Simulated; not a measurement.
# SiO2: random displacements, part 2 of 2

This session takes SiO2 and sets out to compute energies and forces of randomly disturbed cells.

DFT PBE, scalar-relativistic, plane waves, PAW.

### 8 rms move = 0.319 Å

Contents of input.yaml:

```yaml
crystal:
  lattice:
    - [-2.527266928, 2.4818666654, 3.6648095147]
    - [2.5361120875, -2.4754354004, 3.666453962]
    - [2.5503728704, 2.4985413429, -3.6604282645]
  atoms:
    - { symbol: Si, position: [0.0341446364, -0.0484810682, -0.0260178801] }
    - { symbol: Si, position: [0.7669800673, 0.2768103472, 0.5378745856] }
    - { symbol: O, position: [0.8897583709, 0.5969422791, 0.8023152838] }
    - { symbol: O, position: [0.4397518727, 0.2624391831, 0.3258229639] }
    - { symbol: O, position: [0.8038904814, 0.1500154874, 0.2381438249] }
    - { symbol: O, position: [0.8154745713, 0.0122737714, 0.6218612219] }
basis:
  ecutwfc: 420
kpoints:
  mp_grid: { grid: [6, 6, 6] }
hamiltonian:
  xc: pbe
scf:
  occupations: { method: gaussian, width: 0.05 }
output:
  forces: true
  stress: true
  eigenvalues: true
```

Launch:

```console
$ dft run input.yaml --threads 2 --pin off --max-ram 5120MiB --backend cpu --events-out ev --progress --plain --runs-dir out
```

The program printed, cut to the lines that bear on the results:

```text
[...]
SCF converged after 7 iterations
Free energy (F): -3539.819117 eV
[...]
E sigma→0 (E₀):  -3539.819117 eV
Fermi energy:    3.405123 eV
[...]
--- Forces (eV/Å), atoms counted from 1 ---
  atom   1  Si     7.53760591    -2.63836887     3.44568162
  atom   2  Si   -13.20005355     8.03765291    -7.43720306
  atom   3  O     16.10411994     5.88675000     9.52796423
  atom   4  O      1.36214334   -16.72440740   -11.15599806
  atom   5  O    -11.90800649    -0.03071375     8.98483169
  atom   6  O      0.10424527     5.46903851    -3.36522004
[...]
--- Stress (GPa, compression-positive) ---
       46.836097       1.040330      10.824348
        1.040333      25.519385       7.480775
       10.824335       7.480778      21.888970
  P = ⅓ Tr σ = 31.4148 GPa (314.148 kbar)
--- Band table (eV; the first three rows and the last of 112) ---
  k-point 0: bands = ["-20.0717", "-17.3311", "-16.3538", "-14.8766", "-9.0243", "-5.2760", "-5.1241", "-4.4172", "-2.2763", "-1.8338", "-1.2815", "-0.8845", "-0.3137", "-0.0334", "1.6040", "1.9916", "4.6952", "7.4489", "8.3185", "9.5438", "11.4735"]
[...]
```

It took 9.9 s on 2 threads of Arm Neoverse V2, shared host; peak memory 0.43 GiB.

### 9 Variant: basis.precision f64, chi_scale 0.3, eigensolver.kind davidson, scf.algorithm direct_min

Edit input.yaml of step 8 so:

```diff
@@ -14,2 +14,3 @@
   ecutwfc: 420
+  precision: f64
 kpoints:
@@ -20,5 +21,8 @@
   occupations: { method: gaussian, width: 0.05 }
+  initial_density: { chi_scale: 0.3 }
+  eigensolver: { kind: davidson }
+  algorithm: direct_min
 output:
   forces: true
+  eigenvalues: true
   stress: true
-  eigenvalues: true
```

Launch:

```console
$ dft run input.yaml --threads 2 --pin off --max-ram 5120MiB --backend cpu --events-out ev --progress --plain --runs-dir out
```

The program printed, cut to the lines that bear on the results:

```text
Warning: RAYON_NUM_THREADS=2 ignored (pool sized by the plan → 2); use --threads N
[...]
[... 4 set-up lines as earlier in the session ...]
[...]
Crystal: 6 atoms, lattice volume = 92.858 Å³
Basis set: ecut = 420 eV, 1837 PW (Γ), exchange–correlation on 72×72×72 points (8 copies of the dense FFT grid, shifted against one another)
Bands: 22, of which v1, the nominal top of the filled ones, is band 16 counted from 1 (15 counted from 0)
[... 2 set-up lines as earlier in the session ...]
k-points: 112 of 216 (time reversal used)
[...]
SCF iter   1: F=—  HF=-3541.375371 eV  |F-HF|=—  |Δ(HF+E_count)|=         —  Δρ=8.51e-2  dr2=5.73e0  ethr=1.80e-2  ⟨swp⟩=2.1  Hψ=13632  notcnv=0
[...]
SCF converged after 8 iterations
Stability not checked: this state was not tested for a lower state beside it, because a direct minimisation reached the state, and no test of it is asked (direct_minimisation; see scf.lower_state_search)
Free energy (F): -3539.819117 eV
[...]
E sigma→0 (E₀):  -3539.819117 eV
Fermi energy:    3.405151 eV
[...]
--- Forces (eV/Å), atoms counted from 1 ---
  atom   1  Si     7.53756787    -2.63824940     3.44582466
  atom   2  Si   -13.20022283     8.03764347    -7.43720007
  atom   3  O     16.10414300     5.88677321     9.52792330
  atom   4  O      1.36219591   -16.72447063   -11.15602574
  atom   5  O    -11.90793579    -0.03070407     8.98476636
  atom   6  O      0.10419785     5.46901085    -3.36527364
[...]
--- Stress (GPa, compression-positive) ---
       46.836562       1.040242      10.825024
        1.040244      25.519743       7.480859
       10.825005       7.480864      21.889600
  P = ⅓ Tr σ = 31.4153 GPa (314.153 kbar)
--- Band table (eV; the first three rows and the last of 112) ---
[... band rows left out ...]
[...]
```

Run time: 32 s. Hardware: 2 threads of Arm Neoverse V2, shared host; peak memory 0.6 GiB.

| run | ending | energy change | pressure (GPa) | gap (eV) | force (eV/Å) | cycles | time |
| --- | --- | --- | --- | --- | --- | --- | --- |
| step 8 | converged | 0 | 31.4 | 2.58 | 20.15 | 7 | 9.9 s |
| variant | converged | 0.0 meV/atom | 31.4 | 2.58 | 20.15 | 8 | 32 s |

The changed arithmetic precision, start and solver doesn't alter the result here (within 0.5 meV/atom). Cost: 8 SCF cycles against 7, 32 s against 9.9 s.

### 10 Point rms move = 0.297 Å

Contents of input.yaml:

```yaml
crystal:
  lattice:
    - [-2.5133692696, 2.5133692696, 3.6893906705]
    - [2.5133692696, -2.5133692696, 3.6893906705]
    - [2.5133692696, 2.5133692696, -3.6893906705]
  atoms:
    - { symbol: Si, position: [-0.0107049848, 0.0110523147, 0.0472310596] }
    - { symbol: Si, position: [0.7600926457, 0.2438401289, 0.4991060868] }
    - { symbol: O, position: [0.8516807784, 0.6374049376, 0.7661137429] }
    - { symbol: O, position: [0.4066530819, 0.2055723279, 0.3186661022] }
    - { symbol: O, position: [0.8106744059, 0.1044812587, 0.1909983701] }
    - { symbol: O, position: [0.9316040728, 0.0476490323, 0.6778846385] }
basis:
  ecutwfc: 420
kpoints:
  mp_grid: { grid: [6, 6, 6] }
hamiltonian:
  xc: pbe
scf:
  occupations: { method: gaussian, width: 0.05 }
output:
  forces: true
  stress: true
  eigenvalues: true
```

Launch:

```console
$ dft run input.yaml --threads 2 --pin off --max-ram 5120MiB --backend cpu --events-out ev --progress --plain --runs-dir out
```

The program printed, cut to the lines that bear on the results:

```text
Warning: RAYON_NUM_THREADS=2 ignored (pool sized by the plan → 2); use --threads N
[...]
[... 4 set-up lines as earlier in the session ...]
[...]
Crystal: 6 atoms, lattice volume = 93.224 Å³
Basis set: ecut = 420 eV, 1849 PW (Γ), exchange–correlation on 72×72×72 points (8 copies of the dense FFT grid, shifted against one another)
Bands: 22, of which v1, the nominal top of the filled ones, is band 16 counted from 1 (15 counted from 0)
[... 2 set-up lines as earlier in the session ...]
k-points: 112 of 216 (time reversal used)
[...]
SCF iter   1: F=—  HF=-3544.211411 eV  |F-HF|=—  |Δ(HF+E_count)|=         —  Δρ=2.76e-3  dr2=3.80e-3  ethr=1.77e-3  ⟨swp⟩=7.2  Hψ=15406  notcnv=0  defer=16
[...]
SCF iter   7: F=-3544.215298 eV  HF=-3544.215298 eV  |F-HF|=5.93e-9  |Δ(HF+E_count)|=   9.91e-9  Δρ=7.30e-6  dr2=2.92e-8  ethr=3.13e-10  ⟨swp⟩=6.5  Hψ=11827  notcnv=0
[...]
SCF converged after 7 iterations
Free energy (F): -3544.215298 eV
[...]
E sigma→0 (E₀):  -3544.215298 eV
Fermi energy:    3.699867 eV
[...]
--- Forces (eV/Å), atoms counted from 1 ---
  atom   1  Si   -12.69147941     2.76218552    14.18342328
  atom   2  Si     4.12121386     4.35466159    -1.67925618
  atom   3  O     -2.09416267     2.44221843    -0.34670035
  atom   4  O      0.60976703    -5.94261125    -6.83268096
  atom   5  O      7.56309690    -3.96148902    -4.09707057
  atom   6  O      2.49155719     0.34511674    -1.22766830
[...]
--- Stress (GPa, compression-positive) ---
       35.229098      -4.855997     -18.142322
       -4.855979       6.170577       8.928662
      -18.142318       8.928674      17.416190
  P = ⅓ Tr σ = 19.6053 GPa (196.053 kbar)
--- Band table (eV; the first three rows and the last of 112) ---
[... band rows left out ...]
[...]
```

It took 9.7 s on 2 threads of Arm Neoverse V2, shared host; peak memory 0.44 GiB.

### 11 rms move = 0.056 Å

Contents of input.yaml:

```yaml
crystal:
  lattice:
    - [-2.2887801609, 2.4786964729, 3.6289817049]
    - [2.3231582152, -2.4702930156, 3.6466767011]
    - [2.3892955644, 2.5708084192, -3.6232569137]
  atoms:
    - { symbol: Si, position: [0.0005287843, -0.0098739551, -0.0052513288] }
    - { symbol: Si, position: [0.7466231346, 0.2447632206, 0.4958363475] }
    - { symbol: O, position: [0.9773693605, 0.6382828613, 0.8535016348] }
    - { symbol: O, position: [0.3764954771, 0.2204860965, 0.3460656695] }
    - { symbol: O, position: [0.7649950013, 0.1301410285, 0.1463676284] }
    - { symbol: O, position: [0.8839882422, 0.0262007483, 0.6634800487] }
basis:
  ecutwfc: 420
kpoints:
  mp_grid: { grid: [6, 6, 6] }
hamiltonian:
  xc: pbe
scf:
  occupations: { method: gaussian, width: 0.05 }
output:
  forces: true
  stress: true
  eigenvalues: true
```

Launch:

```console
$ dft run input.yaml --threads 2 --pin off --max-ram 5120MiB --backend cpu --events-out ev --progress --plain --runs-dir out
```

The program printed, cut to the lines that bear on the results:

```text
Warning: RAYON_NUM_THREADS=2 ignored (pool sized by the plan → 2); use --threads N
[...]
[... 4 set-up lines as earlier in the session ...]
[...]
Crystal: 6 atoms, lattice volume = 86.525 Å³
Basis set: ecut = 420 eV, 1693 PW (Γ), exchange–correlation on 72×72×72 points (8 copies of the dense FFT grid, shifted against one another)
Bands: 22, of which v1, the nominal top of the filled ones, is band 16 counted from 1 (15 counted from 0)
[... 1 set-up line as earlier in the session ...]
Space group: P1 (ITA 1), of the structure as read, at distance tolerance 4.4e-5 Å
k-points: 112 of 216 (time reversal used)
[...]
SCF iter   1: F=—  HF=-3547.423659 eV  |F-HF|=—  |Δ(HF+E_count)|=         —  Δρ=1.20e-3  dr2=4.67e-4  ethr=1.77e-3  ⟨swp⟩=6.9  Hψ=14952  notcnv=0  defer=10
[...]
SCF iter   6: F=-3547.426878 eV  HF=-3547.426878 eV  |F-HF|=2.33e-8  |Δ(HF+E_count)|=   1.94e-7  Δρ=1.23e-5  dr2=5.94e-8  ethr=3.13e-10  ⟨swp⟩=8.6  Hψ=11847  notcnv=0
[...]
SCF converged after 6 iterations
Free energy (F): -3547.426878 eV
[...]
E sigma→0 (E₀):  -3547.426878 eV
Fermi energy:    4.113135 eV
[...]
--- Forces (eV/Å), atoms counted from 1 ---
  atom   1  Si     5.28169585    -0.89573459     4.46078587
  atom   2  Si     1.18272667     1.70780095    -0.66047944
  atom   3  O     -6.21053453     2.08988689    -4.93548345
  atom   4  O      0.74154940    -0.94002842    -1.01877249
  atom   5  O     -0.62684253    -0.23672489     0.67634689
  atom   6  O     -0.36863409    -1.72519542     1.47757571
[...]
--- Stress (GPa, compression-positive) ---
       20.729883      -5.268400       2.371887
       -5.268409       3.087678      -4.502118
        2.371878      -4.502126      12.408856
  P = ⅓ Tr σ = 12.0755 GPa (120.755 kbar)
--- Band table (eV; the first three rows and the last of 112) ---
[... band rows left out ...]
[...]
```

Wall time 8.3 s (2 threads of Arm Neoverse V2, shared host); peak memory 0.42 GiB.

### 12 A run with other settings

Edit input.yaml of step 11 so:

```diff
@@ -20,5 +20,6 @@
   occupations: { method: gaussian, width: 0.05 }
+  max_iter: 2
 output:
   forces: true
+  eigenvalues: true
   stress: true
-  eigenvalues: true
```

Launch:

```console
$ dft run input.yaml --threads 2 --pin off --max-ram 5120MiB --backend cpu --events-out ev --progress --plain --runs-dir out
```

The program printed:

```text
Warning: RAYON_NUM_THREADS=2 ignored (pool sized by the plan → 2); use --threads N
[... 9 set-up lines as earlier in the session ...]
Crystal: 6 atoms, lattice volume = 86.525 Å³
Basis set: ecut = 420 eV, 1693 PW (Γ), exchange–correlation on 72×72×72 points (8 copies of the dense FFT grid, shifted against one another)
Bands: 22, of which v1, the nominal top of the filled ones, is band 16 counted from 1 (15 counted from 0)
[... 2 set-up lines as earlier in the session ...]
k-points: 112 of 216 (time reversal used)
[... 8 set-up lines as earlier in the session ...]
SCF iter   1: F=—  HF=-3547.424993 eV  |F-HF|=—  |Δ(HF+E_count)|=         —  Δρ=1.22e-3  dr2=4.93e-4  ethr=1.77e-3  ⟨swp⟩=6.0  Hψ=29553  notcnv=0
preconditioner: auto → none  [insulator: Δε(μ)=5.927 eV  Ē_g=16.877 eV  σ=0.050 eV  W_gap=1.00  n_scr=14 (ndim 8)  ℏωp=22.6 eV  f_vac=0.241  D(μ)=0.00/eV (n_scr^D=0)  ε∞_Penn≈2.8]
SCF iter   2: F=—  HF=-3547.426364 eV  |F-HF|=—  |Δ(HF+E_count)|=   1.37e-3  Δρ=6.47e-4  dr2=1.22e-4  ethr=1.54e-6  ⟨swp⟩=4.2  Hψ=13572  notcnv=0
Error: did not converge after 2 iterations: dr2 = 1.22e-4 (threshold 1.00e-7), under the density mixer `msr1`, which `scf.mixing.algorithm: auto` chose by the deck's other keys (type `scf.mixing.algorithm: msr1` to keep it); raise `scf.max_iter`, which need not help a stalled SCF, or adjust the mixing (`scf.mixing`) or, under a smearing, its width (`scf.occupations.width`, in either direction: another width is another result); this run sums exchange and correlation on more points than the dense box has (`basis.xc_grid`), where a deck that converges on the dense box may not converge: try another level (where the key is left out runs that use forces, runs that use the stress, dielectric runs by a finite field, finite-displacement phonons, runs of phonons.displacement_patterns under a GGA or a meta-GGA, phonons by method: dfpt, dielectric runs by the response, runs on support functions, runs on PAW files under a meta-GGA or a hybrid on one, runs at kind: all_electron or under a hybrid on a GGA, runs under a text's formulas of a gradient, and runs on PAW files that evaluate rPW86 or Becke's exchange or LYP's correlation can take a finer level, which can go by the root key accuracy; a number is taken as typed), or, where it is served, `1`, the dense box, on which forces and the stress change with where the atoms sit on the grid; a lower level also moves a field's Born charges, by the response (dielectric, § Limitations, in the input reference) or by a finite field; under a meta-GGA, try another mixer (`scf.mixing.algorithm: anderson` or `broyden`); mind that the stability of the state on which such a run converges can go unchecked at the default of `scf.lower_state_search`; see `basis.xc_grid`, Limitations — the other mixer that `auto` picks from is left to try (`scf.mixing.algorithm: broyden`); it can need more iterations, either can converge an SCF that the other leaves open, and the two can end on different states; the input reference at `scf.mixing.algorithm` says more, and from which start to try it
```

It took 7.3 s on 2 threads of Arm Neoverse V2, shared host; peak memory 0.4 GiB.

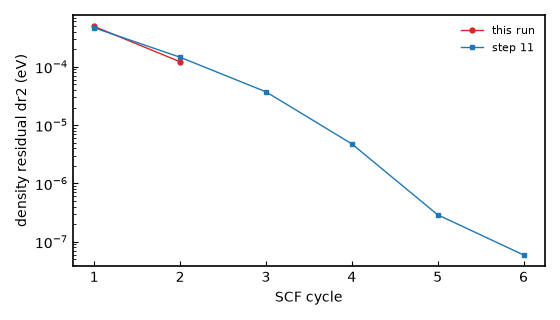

Residual by cycle in both runs.

### 13 Diagnosis

The SCF did not converge in 2 cycles. The density residual dr2 fell from 4.9e-4 to 1.2e-4 eV (threshold 1.0e-7) and was still falling. Its numbers are not properties of the system.

The suspect setting: scf.max_iter is 2. The limit on iterations ended the loop before it was done.

Remedy: delete scf.max_iter (the default then holds).

### 14 All points together

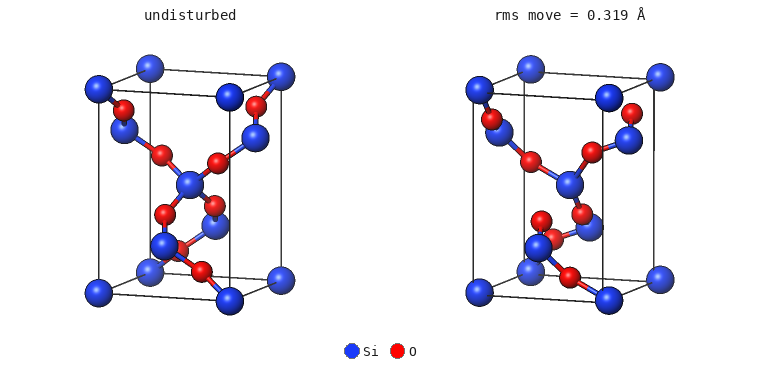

The undisturbed cell and the costliest point of the scan, at one scale, with neighbouring cells.

All points in order; energies are free energies above the reference cell:

```csv
rms move (Å),ΔE (meV/atom),largest force (eV/Å),shortest distance (Å),pressure (GPa),gap on the mesh (eV)
0.000,0.0,0.00,1.63,0.0,5.73
0.056,130.4,8.20,1.47,12.1,5.93
0.133,399.8,9.50,1.46,12.8,5.35
0.234,429.5,12.00,1.44,3.3,4.08
0.297,665.7,19.23,1.38,19.6,4.33
0.319,1398.4,20.15,1.36,31.4,2.58
```

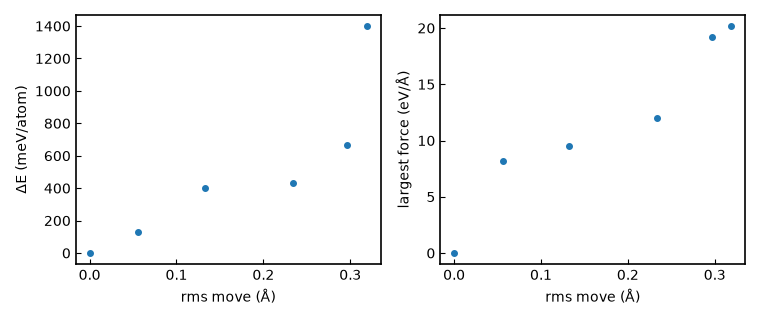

ΔE and largest force along the scan.

### 15 Outcome

The summary covers parts 1 to 2.

| quantity | value |
| --- | --- |
| costliest cell | 1398.4 meV/atom at an rms move of 0.319 Å |
| step 5, run with dispersion d3bj, chi_scale 0.0 (against step 4) | -108.9 meV/atom; the pressure goes from 12.8 to 11.6 GPa |
| step 7, run with mp_grid.shift [0.5, 0.5, 0.5], scf.algorithm density_mixing (against step 6) | 0.0 meV/atom; the gap on the mesh goes from 4.08 to 4.22 eV |
| step 9, run with basis.precision f64, chi_scale 0.3, eigensolver.kind davidson, scf.algorithm direct_min (against step 8) | 0.0 meV/atom |
| step 12, run with max_iter 2 (against step 11) | not converged, 2 SCF cycles |

The cost runs from 130.4 to 1398.4 meV/atom. Energy over the square of the rms move lies between 7.6 and 41.9 eV/Å² per atom; a harmonic solid under isotropic random moves would keep it roughly constant, while strain and close contacts change it. The gap on the mesh stays between 2.58 and 5.93 eV. Where forces pass 15 eV/Å atoms stand far too close, the PAW spheres overlap strongly and those numbers are rough.
